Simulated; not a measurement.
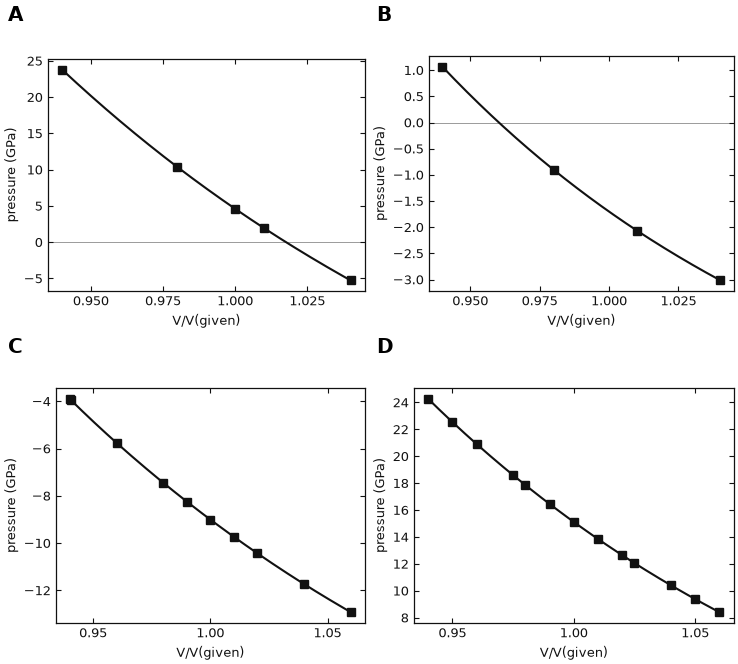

Each panel shows the pressure against V/V(given) for one of these solids: AgI, Fm-3m (No. 225), 27.9 Å³/atom; Hf, Im-3m (No. 229), 23.5 Å³/atom; NbRu, P4/mmm (No. 123), 15.2 Å³/atom; Sb, I4/mmm (No. 139), 22.5 Å³/atom.

Method: periodic Kohn-Sham DFT of a crystal at fixed atoms, scaled to the stated factor times the given cell; pressure positive in compression, energy less spherical unpolarised free atoms. Level: PBEsol.

**Which panel belongs to which solid?**

A is NbRu (pressure from −5.3 GPa to 23.8 GPa); B is AgI (pressure from −3.013 GPa to 1.065 GPa); C is Hf (pressure from −12.924 GPa to −3.894 GPa); D is Sb (pressure from 8.4 GPa to 24.3 GPa).

For AgI, limits of the calculation: no spin-orbit coupling on heavy atoms; small gap, it may come from the mesh.

For Hf, limits of the calculation: no spin-orbit coupling on heavy atoms; the volumes run don't bracket the minimum of the energy, so any equilibrium value is extrapolated.

For NbRu, limits of the calculation: PAW files made with PBE; field gradient without spin-orbit coupling on heavy atoms; no gap: field gradients move with the k mesh; the atomic fractions, and in a volume scan the shape, are frozen while scaling, which makes layered, chain and framework solids too stiff.

For Sb, limits of the calculation: PAW files made with PBE; field gradient without spin-orbit coupling on heavy atoms; no gap: field gradients move with the k mesh; no spin-orbit coupling on heavy atoms; the volumes run don't bracket the minimum of the energy, so any equilibrium value is extrapolated; the atomic fractions, and in a volume scan the shape, are frozen while scaling, which makes layered, chain and framework solids too stiff.

Timing: 30 timed runs behind this needed 2.7 to 17 s of wall time each (median 8.5 s), on one thread of various Arm Neoverse and Intel Xeon processors. Launch command: `dft run input.yaml --threads 1 --pin off --max-ram 3072MiB --backend cpu --events-out ev --progress --plain --runs-dir out`. The hosts were shared with other jobs. The program was a development build.
